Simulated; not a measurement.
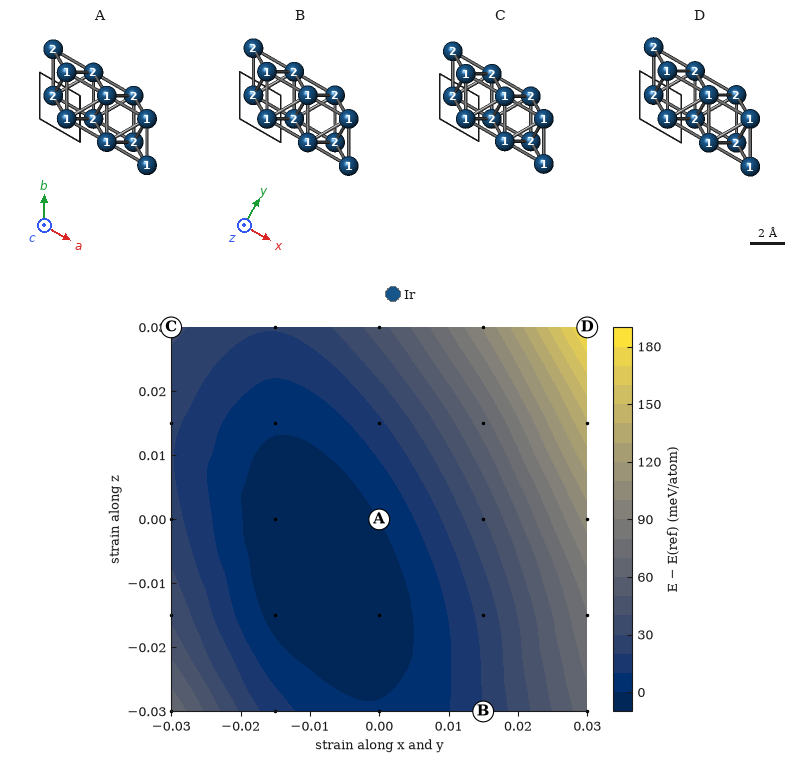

Energy scan for a crystal of Ir (P6_3/mmc), in which the cell is strained equally along x and y and separately along z, with the atoms kept at their fractional coordinates. x, y and z are the Cartesian axes of the input. The map is interpolated between the computed points (dots). The lettered frames are marked on it. Style: ball-and-stick. Shown: the cell of the calculation, repeated 3 × 2 × 2 with one cell outlined, along the c axis.

The calculation used DFT r2SCAN, scalar-relativistic, plane waves, PAW. (plane-wave cutoff 500 eV; k-point mesh 18 × 18 × 12; occupations gaussian; smearing width 0.15 eV; no spin polarisation). Energies (free energies at the smearing named) are counted from the cell as listed in its source, which wasn't relaxed.

> Describe the energy landscape.

In pairs of (strain along x and y; strain along z): the lowest computed point lies at (−0.015, 0.000) (−7.0 meV/atom), the highest at (0.030, 0.030) (181.3 meV/atom). The valley is tilted: raising the in-plane strain is made harder by raising the strain along z (cross term 0.48 of the geometric mean of the two curvatures). Over the ranges scanned the energy rises more along the first axis, the in-plane strain. The pressure runs from −31.7 GPa at (0.030, 0.030) to 29.2 GPa at (−0.030, −0.030). The frames lie at A (0.000, 0.000): 0.0 meV/atom, B (0.015, −0.030): 19.9 meV/atom, C (−0.030, 0.030): 31.8 meV/atom, D (0.030, 0.030): 181.3 meV/atom.

Cost: 25 of the runs behind this (r2SCAN single point; inputs of 2 atoms) took 11 to 25 s of wall time each (median 14 s), on one thread of AMD EPYC 7R43 (Zen 3) or Intel Xeon at 2.7 GHz. Launch command: `dft run input.yaml --threads 1 --pin off --max-ram 2560MiB --backend cpu --events-out ev --progress --plain --runs-dir out`. The hosts were shared, and the program was a development build.
